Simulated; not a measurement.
Run report: MoS₂, geometry relaxation

MoS₂ (R3m, 3 atoms in the cell), computed with DFT, PBE, plane waves, PAW, no spin polarisation.

The structure derives from a Materials Project entry.

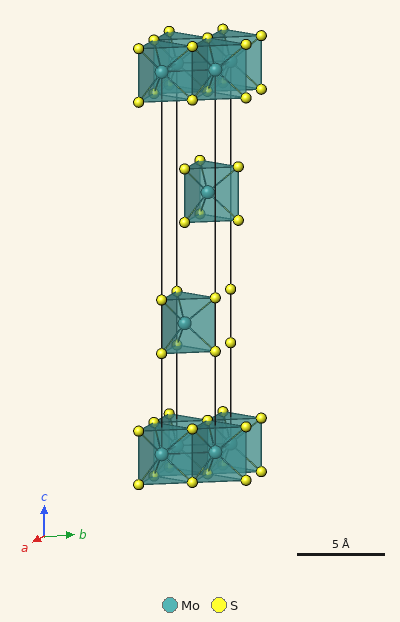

**Figure 1.** The structure as given in the input (polyhedral view of the cell 3 times as large as that of the calculation, set on its symmetry axes, seen slightly off an axis; polyhedra are completed across the faces of the cell). An atom can appear more than once, as a periodic image.

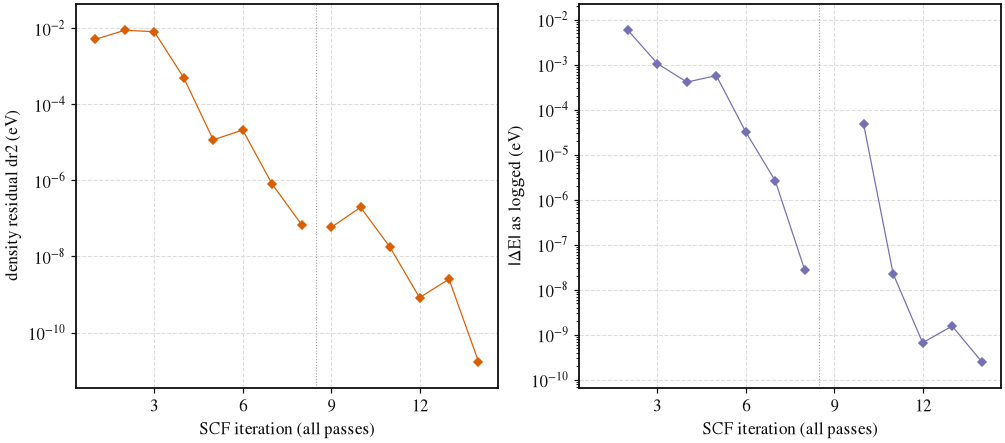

**Figure 2.** Convergence of the self-consistent field: density residual dr2 and size of the energy change against the SCF iteration. The dotted lines part the SCF passes of the relaxation: geometry steps, rejected trials and re-solves on a re-selected basis. The passes take 8 and 6 iterations.

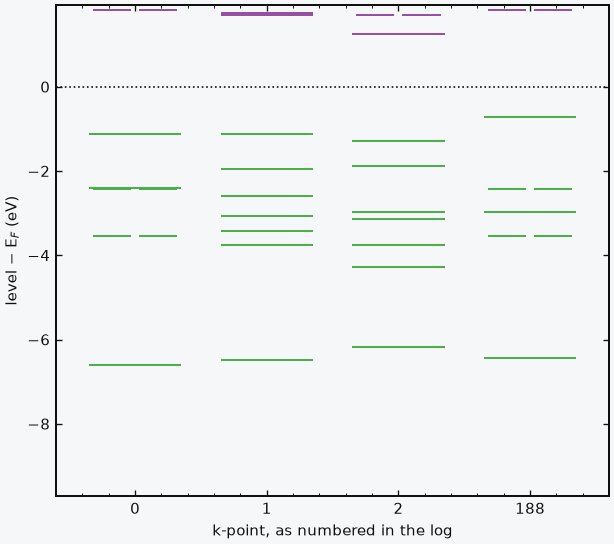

**Figure 3.** Kohn–Sham levels near the Fermi level (dotted) at the few k-points that the log prints; levels within 0.02 eV of each other stand side by side. Among these points the highest filled and lowest empty levels are 1.98 eV apart; the gap on the full mesh, 1.45 eV, has an edge at a point that isn't printed.

The input that produced these results follows, with the program's output.

### Input file
```yaml
crystal:
  lattice:
    - [1.5925883319, 0.9194813021, 7.4383199981]
    - [-1.5925883319, 0.9194813021, 7.4383199981]
    - [0.0, -1.8389626042, 7.4383199981]
  atoms:
    - { symbol: Mo, position: [0.9997777329, 0.9997777329, 0.9997777329] }
    - { symbol: S, position: [0.4031332114, 0.4031332114, 0.4031332114] }
    - { symbol: S, position: [0.2630900557, 0.2630900557, 0.2630900557] }
kpoints:
  mp_grid: { grid: [12, 12, 12] }
hamiltonian:
  xc: pbe
scf:
  occupations: { method: gaussian, width: 0.02 }
output:
  forces: true
  eigenvalues: true
  stress: true
relax:
  adjacent_minimum: "off"
  f_tol: 0.005
  max_steps: 80
  cell: { stress_tol: 0.05 }
accuracy: medium
```

Launched with:
```bash
dft run input.yaml --threads 2 --pin off --max-ram 5120MiB --backend cpu --events-out ev --progress --plain --runs-dir out
```

### The program's output
```
basis.fft_grid_basis auto: the FFT boxes are laid along the combinations [[1, 0, -1], [0, 1, -1], [0, 0, 1]] of the cell's own vectors, 3.185, 3.185 and 7.662 Å long. The dense box has 24×24×54 points. Along the cell's own vectors, as sized, it would have 54×54×54, 5.06 times as many. Of the 6 symmetry operations that the crystal satisfies within crystal.symmetry.tolerance (time reversal apart; of a slab, those that keep its plane) the dense box along the cell's own vectors carries 6, and the one as laid loses 4 of those. basis.fft_grid_basis: typed keeps the cell's own vectors: state it where this run's energies or levels are differenced outside the engine with another run's, or held beside a run that keeps those vectors.
Engine: dft, x86_64-unknown-linux-gnu
Pseudopotentials: kind: paw
Pseudopotential: Mo, paw, valence charge 14, recommended cutoff 420 eV (normal), Mo.paw
Pseudopotential: S, paw, valence charge 6, recommended cutoff 420 eV (normal), S.paw
Functional definition: PBE
  parameter kappa = 0.804
  parameter beta = 0.06672455060314922
  exchange = pbe_x(kappa = kappa, mu = beta*pi^2/3)
  correlation = pbe_c(beta = beta)
Crystal: 3 atoms, lattice volume = 65.354 Å³
Basis set: ecut = 420 eV, 1291 PW (Γ), FFT grids on a1−a3, a2−a3, a3, exchange–correlation on 48×48×108 points (8 copies of the dense FFT grid, shifted against one another)
Bands: 17, of which v1, the nominal top of the filled ones, is band 13 counted from 1 (12 counted from 0)
Symmetry: 6 space group operations
Space group: R3m (ITA 160), of the structure as read, at distance tolerance 4.0e-5 Å
k-points: 189 of 1728 (time reversal used)
Non-local potential: Mo, projectors of the file, l = 0: 3, l = 1: 2, l = 2: 2, l = 3: 1
Non-local potential: S, projectors of the file, l = 0: 2, l = 1: 2, l = 2: 2
PAW form: soft (Blöchl's): semilocal exchange-correlation on the pseudo side does not see the compensation charge
PAW one-centre angular grid: Mo, 590 points (default); XC on 64 Gauss nodes
PAW one-centre angular grid: S, 110 points (default); XC on 64 Gauss nodes
Initial density: superposition of atomic densities (neutral atoms: chi_scale 0, normalization atom), corrected by the library's trained network
Initial wavefunctions: pseudopotential atomic-orbital guess
Functional: x = pbe(κ = 0.804, μ = 0.2195149727645171), c = pbe(β = 0.06672455060314922)
SCF iter   1: F=—  HF=-6762.813552 eV  |F-HF|=—  |Δ(HF+E_count)|=         —  Δρ=4.90e-3  dr2=5.16e-3  ethr=1.77e-3  ⟨swp⟩=6.5  Hψ=18291  notcnv=0
preconditioner: auto → none  [insulator: Δε(μ)=1.438 eV  Ē_g=8.012 eV  σ=0.020 eV  W_gap=1.00  n_scr=10 (ndim 8)  ℏωp=19.5 eV  f_vac=0.188  D(μ)=0.00/eV (n_scr^D=0)  ε∞_Penn≈6.9]
SCF iter   2: F=—  HF=-6762.819318 eV  |F-HF|=—  |Δ(HF+E_count)|=   5.77e-3  Δρ=3.24e-3  dr2=8.90e-3  ethr=1.98e-5  ⟨swp⟩=2.6  Hψ=7613  notcnv=0
SCF iter   3: F=—  HF=-6762.820368 eV  |F-HF|=—  |Δ(HF+E_count)|=   1.05e-3  Δρ=2.61e-3  dr2=8.17e-3  ethr=1.98e-5  ⟨swp⟩=2.4  Hψ=5375  notcnv=0
SCF iter   4: F=—  HF=-6762.819960 eV  |F-HF|=—  |Δ(HF+E_count)|=   4.08e-4  Δρ=1.34e-3  dr2=5.01e-4  ethr=1.98e-5  ⟨swp⟩=2.1  Hψ=4396  notcnv=0
SCF iter   5: F=—  HF=-6762.820528 eV  |F-HF|=—  |Δ(HF+E_count)|=   5.68e-4  Δρ=1.92e-4  dr2=1.17e-5  ethr=1.93e-6  ⟨swp⟩=2.0  Hψ=4777  notcnv=0
SCF iter   6: F=—  HF=-6762.820496 eV  |F-HF|=—  |Δ(HF+E_count)|=   3.18e-5  Δρ=8.89e-5  dr2=2.12e-5  ethr=4.52e-8  ⟨swp⟩=2.3  Hψ=5671  notcnv=0
SCF iter   7: F=—  HF=-6762.820493 eV  |F-HF|=—  |Δ(HF+E_count)|=   2.61e-6  Δρ=2.06e-5  dr2=7.97e-7  ethr=4.52e-8  ⟨swp⟩=2.2  Hψ=4209  notcnv=0
SCF iter   8: F=-6762.820493 eV  HF=-6762.820493 eV  |F-HF|=3.80e-8  |Δ(HF+E_count)|=   2.74e-8  Δρ=6.39e-6  dr2=6.87e-8  ethr=3.85e-10  ⟨swp⟩=4.3  Hψ=14986  notcnv=0
SCF 1 converged in 8 iterations: F = -6762.820493 eV  dr2 = 6.87e-8
  greatest PAW one-centre occupation: 0.998 electrons in one spin orbital (limit 2), on the Mo atom at site 0 (counted from 0), in its partial waves of l = 0
relax step   1: F+E_penalty+E_count = -6762.82049329 eV  Δ(F+E_penalty+E_count) = +0.000e0 eV  max|allowed force component| = 7.091e-4 eV/Å  Δτ_max = 0.0000 Å  P = -0.003 GPa  Ω = 65.354 Å³  (8 SCF iters, dr2 threshold 1.00e-7 eV, accepted)
Initial density: handed on by an earlier stage of this run
Initial wavefunctions: pseudopotential atomic-orbital guess (no wavefunctions were taken with the density)
iter 1 solved again at ethr=5.65e-7 eV; its pass at ethr=3.10e-3 eV (dr2=1.47e-4 eV) is discarded
SCF iter   1: F=—  HF=-6762.820540 eV  |F-HF|=—  |Δ(HF+E_count)|=         —  Δρ=6.25e-6  dr2=5.81e-8  ethr=5.65e-7  ⟨swp⟩=3.4  Hψ=28305  notcnv=0
eigensolver tolerance schedule: the retry pair's looser diagonalisation over-reported the residual by 2523.47 of it (diagonalisation noise at 0.85 of the residual, at the tolerance the schedule requests for it); recorded, not acted on — ethr = c·dr2/N_el stays at c = 1.0e-1
preconditioner: auto → none  [insulator: Δε(μ)=1.452 eV  Ē_g=8.021 eV  σ=0.020 eV  W_gap=1.00  n_scr=10 (ndim 8)  ℏωp=19.5 eV  f_vac=0.187  D(μ)=0.00/eV (n_scr^D=0)  ε∞_Penn≈6.9]
SCF iter   2: F=—  HF=-6762.820493 eV  |F-HF|=—  |Δ(HF+E_count)|=   4.67e-5  Δρ=9.83e-6  dr2=1.97e-7  ethr=2.24e-10  ⟨swp⟩=3.1  Hψ=7566  notcnv=0
SCF iter   3: F=—  HF=-6762.820493 eV  |F-HF|=—  |Δ(HF+E_count)|=   2.26e-8  Δρ=3.63e-6  dr2=1.74e-8  ethr=2.24e-10  ⟨swp⟩=2.0  Hψ=4514  notcnv=0
SCF iter   4: F=—  HF=-6762.820493 eV  |F-HF|=—  |Δ(HF+E_count)|=  6.66e-10  Δρ=1.30e-6  dr2=8.30e-10  ethr=6.68e-11  ⟨swp⟩=2.0  Hψ=3768  notcnv=0
SCF iter   5: F=—  HF=-6762.820493 eV  |F-HF|=—  |Δ(HF+E_count)|=   1.56e-9  Δρ=9.26e-7  dr2=2.53e-9  ethr=3.19e-12  ⟨swp⟩=2.1  Hψ=5011  notcnv=0
SCF iter   6: F=-6762.820493 eV  HF=-6762.820493 eV  |F-HF|=7.28e-12  |Δ(HF+E_count)|=  2.55e-10  Δρ=1.23e-7  dr2=1.73e-11  ethr=1.00e-12  ⟨swp⟩=6.0  Hψ=18725  notcnv=0
SCF 2 converged in 6 iterations: F = -6762.820493 eV  dr2 = 1.73e-11
relax step   2: F+E_penalty+E_count = -6762.82049334 eV  Δ(F+E_penalty+E_count) = -4.583e-8 eV  max|allowed force component| = 7.162e-4 eV/Å  Δτ_max = 0.0000 Å  P = -0.002 GPa  Ω = 65.354 Å³  stress off target by 6.84e-3 GPa  SCF on the basis re-selected at this cell (its energy is not comparable with the rows above)  (6 SCF iters)
basis re-selected at this cell: Δ(F+E_penalty+E_count) = -4.583e-8 eV, ΔP = +0.001 GPa vs the last step (what re-selecting the basis moved, of the pressure what is left beyond the Pulay correction that the steps carried, after the strain that the cell walked since its last selection, with what the two solves' SCF thresholds leave and, on support functions, any second-order correction that the steps lacked; it is no measure of the basis error at this ecutwfc). This SCF's stress stands 6.84e-3 GPa from its target on what of the cell is left free (relax.cell.stress_tol is 5.00e-2 GPa) and its largest allowed force component is 7.16e-4 eV/Å (relax.f_tol is 5.00e-3 eV/Å): within both
SCF converged after 6 iterations
Free energy (F): -6762.820493 eV
Harris-Foulkes:  -6762.820493 eV  (|F-HF|=7.28e-12)
Internal energy: -6762.820493 eV  (E = F + TS)
E sigma→0 (E₀):  -6762.820493 eV
Fermi energy:    8.249127 eV
--- Per-component energies (eV) ---
  E_band       = -231.249345
  E_kinetic    = 654.894086
  E_local      = -2938.551080  (includes V_loc(G=0)·N_el)
  E_nonlocal   = 199.064645
  E_hartree    = 1205.484360
  E_xc         = -378.046432
  E_vxc        = -404.358049  (∫ρ·V_xc dr)
  E_paw        = -4401.470412  (= ΣΔE_a)
  E_vpaw       = -153.267775  (= ΣTr[D̂ρ^β])
  E_aug_tail   = 0.000043  (compensation charges beyond the density's cutoff)
  E_ewald      = -1104.195704
  E_smearing   = -0.000000  (= −TS)
  E_closure    = 0.000000  (closes the sum)
  Σ components = -6762.820493   (vs F -6762.820493, Δ=0.00e0)
--- Forces (eV/Å), atoms counted from 1 ---
  atom   1  Mo    -0.00000000     0.00000000     0.00004907
  atom   2  S     -0.00000000     0.00000000     0.00066569
  atom   3  S     -0.00000000     0.00000000    -0.00071691
  max |Σ_I F_I| component: 2.15e-6 eV/Å
--- Stress (GPa, compression-positive) ---
       -0.006842       0.000000       0.000000
        0.000000      -0.006842       0.000000
        0.000000       0.000000       0.006244
  P = ⅓ Tr σ = -0.0025 GPa (-0.025 kbar)
--- Band table (eV; the first three rows and the last of 189) ---
  k-point 0: bands = ["-53.5526", "-27.6872", "-27.4829", "-27.4829", "-6.7644", "-5.4336", "1.6484", "4.7127", "4.7127", "5.8154", "5.8154", "5.8465", "7.1407", "10.0712", "10.0712", "10.3260", "10.3260"]
  k-point 1: bands = ["-53.5501", "-27.6822", "-27.5082", "-27.4887", "-6.6623", "-5.3926", "1.7664", "4.4852", "4.8193", "5.1848", "5.6530", "6.3020", "7.1190", "9.9565", "10.0070", "10.2114", "10.2494"]
  k-point 2: bands = ["-53.5433", "-27.6687", "-27.5768", "-27.5043", "-6.3719", "-5.2761", "2.0658", "3.9614", "4.4947", "5.1168", "5.2701", "6.3806", "6.9592", "9.5032", "9.9446", "9.9564", "10.6570"]
  k-point 188: bands = ["-53.5526", "-27.6872", "-27.4829", "-27.4829", "-6.7458", "-5.4676", "1.8083", "4.7121", "4.7121", "5.2856", "5.8166", "5.8166", "7.5237", "10.0768", "10.0768", "10.3181", "10.3181"]
--- Relaxed structure (1 steps of the walk, 1 accepted, 1 SCFs on fresh bases) ---
  F+E_penalty+E_count = -6762.82049334 eV   max|allowed force component| = 7.162e-4 eV/Å   (the final SCF, on the basis selected at the relaxed cell)
  cell:  # Å, volume = 65.3541 Å³
    - [1.5925883318733935, 0.9194813021153613, 7.4383199981]
    - [-1.5925883318733935, 0.9194813021153613, 7.4383199981]
    - [0.0, -1.8389626042307226, 7.4383199981]
  atoms:
    - { symbol: Mo, position: [0.9997777329000002, 0.9997777329000002, 0.9997777329000002] }
    - { symbol: S, position: [0.4031332114000001, 0.4031332114000001, 0.4031332114000001] }
    - { symbol: S, position: [0.26309005570000005, 0.26309005570000005, 0.26309005570000005] }
```

### Trajectory as extended XYZ (Å, eV, eV/Å), 2 frames, from step=1 to step=2
```
3
Lattice="1.5926 0.9195 7.4383 -1.5926 0.9195 7.4383 0.0000 -1.8390 7.4383" Properties=species:S:1:pos:R:3:forces:R:3 step=1 energy=-6762.82049 pressure_GPa=-0.00
Mo    0.0000    0.0000   22.3100    0.0000   0.0000   0.0001
S     0.0000    0.0000    8.9959    0.0000   0.0000   0.0006
S     0.0000    0.0000    5.8708    0.0000   0.0000  -0.0007
3
Lattice="1.5926 0.9195 7.4383 -1.5926 0.9195 7.4383 0.0000 -1.8390 7.4383" Properties=species:S:1:pos:R:3:forces:R:3 step=2 energy=-6762.82049 pressure_GPa=-0.00
Mo    0.0000    0.0000   22.3100    0.0000   0.0000   0.0000
S     0.0000    0.0000    8.9959    0.0000   0.0000   0.0007
S     0.0000    0.0000    5.8708    0.0000   0.0000  -0.0007
```

### Key numbers

```tsv
quantity	value
outcome	converged
space group (tolerance 0.01 Å)	R3m (160)
electrons treated	26
free energy	−6762.8205 eV
Fermi energy	8.249 eV
gap on the k-point mesh	1.45 eV
pressure	0.00 GPa
final volume	65.35 Å³
largest force (length of the vector) at the end	0.001 eV/Å
final cell	a = 7.662 Å, b = 7.662 Å, c = 7.662 Å, α = 23.99°, β = 23.99°, γ = 23.99°
hardware	2 threads of Intel Xeon (Granite Rapids), 192 GiB of memory available, shared host
wall time	13 s (CPU time 25 s)
peak memory	0.57 GiB
```

### Notes

Settings noted for this run: accuracy set to medium; basis.ecutwfc removed.
